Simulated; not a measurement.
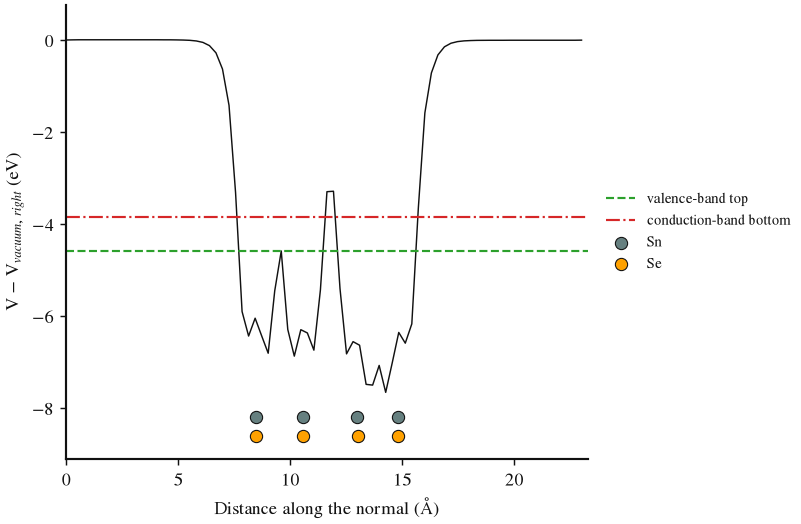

Plane-averaged electrostatic potential energy of an electron across the slab; circles at the bottom mark the heights of the atoms (positions after relaxation).

The material is a (110) slab cut from SnSe (Fm-3m), ended by SnSe planes, 8 atoms in the cell.

Method: DFT PBEsol, scalar-relativistic, plane waves, PAW, no spin polarisation, 6×5×1 k mesh, 420 eV cutoff, Gaussian smearing of 0.05 eV.

What are the ionisation potential and the electron affinity of the slab?

Answer. From the vacuum level at the right face the ionisation potential is 4.59 eV and the electron affinity 3.84 eV; the left face gives the same. The slab's gap, their difference before rounding, is 0.75 eV. The two vacuum levels nearly agree, so the slab has next to no dipole along its normal.

How thick are slab and vacuum?

Answer. The outermost atoms are 6.3 Å apart, which leaves 17.0 Å of vacuum in a cell 23.3 Å high.

Cost: a run of the PBEsol relaxation behind this (8 atoms in its input) took 99 s (wall time) on 2 threads of Arm Neoverse V2, with a peak memory of 1 GiB. The host was shared with other jobs. The program was a development build.
